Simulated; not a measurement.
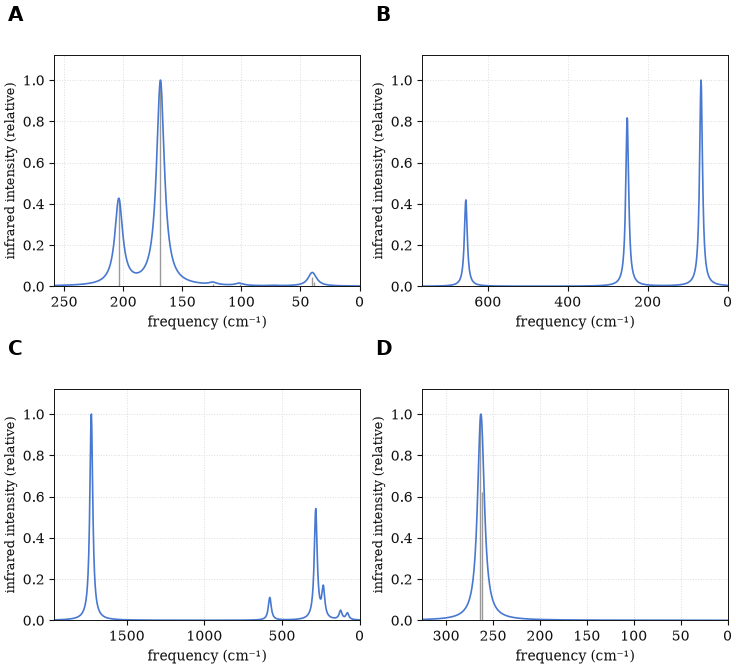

Each panel shows the infrared spectrum of the zone-centre phonons for one of these solids: CsGeCl₃, R3m (No. 160), 30.3 Å³/atom; GaAs, P6_3mc (No. 186), 22.6 Å³/atom; LaGaO₃, Pm-3m (No. 221), 11.5 Å³/atom; Sr₂BBrN₂, R-3m (No. 166), 21.1 Å³/atom.

Computed with an electronic-structure code: perturbation theory at the zone centre of a relaxed insulator, optical modes (intensities summed over a level), dielectric tensors and Born charges, a negative frequency is imaginary, spin-unpolarised plane waves. Level: PBEsol.

Q: Match the panels to the solids.

A: A is CsGeCl₃ (strongest line at 168.5, highest clear line at 203.7 cm⁻¹); B is LaGaO₃ (strongest line at 66.3, highest clear line at 655.0 cm⁻¹); C is Sr₂BBrN₂ (strongest line at 1728.4, highest clear line at 1728.4 cm⁻¹); D is GaAs (strongest line at 263.6, highest clear line at 263.6 cm⁻¹).

For CsGeCl₃, limits of the calculation: response not fully shown to be converged on the k mesh.

For GaAs, limits of the calculation: response not fully shown to be converged on the k mesh.

Timing: 4 timed runs behind this (PBEsol phonon) needed 40 s to 4.7 min of wall time each, on 2 to 4 threads of Arm Neoverse V1. Launch command of the longest: `dft run input.yaml --threads 2 --pin off --max-ram 2211MiB --backend cpu --events-out ev --progress --plain --runs-dir out`. The hosts were shared, and the program was a development build.
